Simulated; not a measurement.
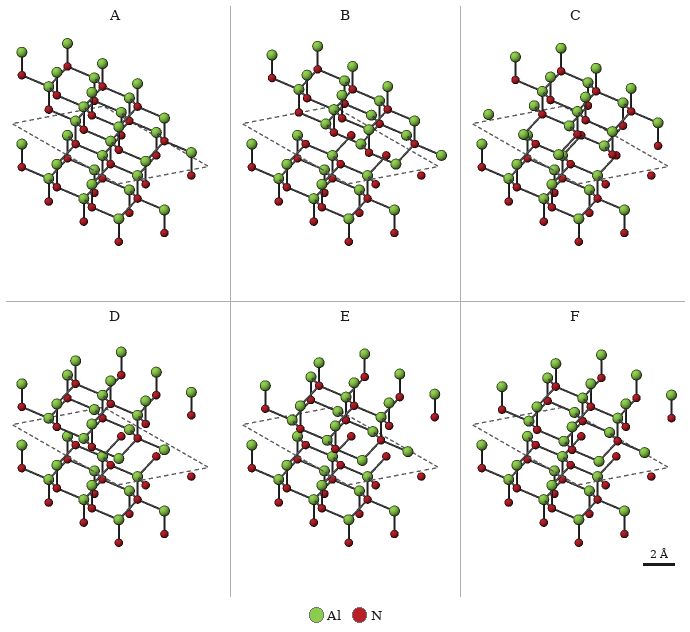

Frames of a one-coordinate scan of crystalline AlN (F-43m). The picture is a ball-and-stick view of the layers on both sides of the dashed plane, seen obliquely from above.

Theory: DFT PBE, scalar-relativistic, plane waves, PAW. Set-up: plane-wave cutoff 420 eV; k-point mesh 8 × 8 × 2; occupations gaussian; smearing width 0.05 eV; no spin polarisation. Energies (free energies at the smearing named) are counted from the cell as listed in its source, which wasn't relaxed.

> What is being scanned?

The crystal above a cut along the (1 −1 1) plane of the conventional cell (between a plane of N below and one of Al above, 1.89 Å apart) is slid rigidly by fractions of an in-plane lattice vector 5.35 Å long (a generalised stacking fault). In the frames the slip is 0.00 (A), 0.25 (B), 0.417 (C), 0.667 (D), 0.833 (E), 0.917 (F). One cut stands in each cell, which starts 15.1 Å high; nothing is relaxed, and the dashed outline marks the cut. Their energies are 0 mJ/m², 3486 mJ/m², 3594 mJ/m², 1879 mJ/m², 1091 mJ/m², 342 mJ/m².

Run times: 12 of the runs behind this (PBE single point; inputs of 12 atoms) needed 2.5 to 9.2 s of wall time each (median 6.9 s), on 2 threads of Intel Xeon Platinum 8259CL (Skylake/Cascade Lake) or Intel Xeon Platinum 8488C (Sapphire Rapids). The hosts were shared with other jobs. The program was a development build.
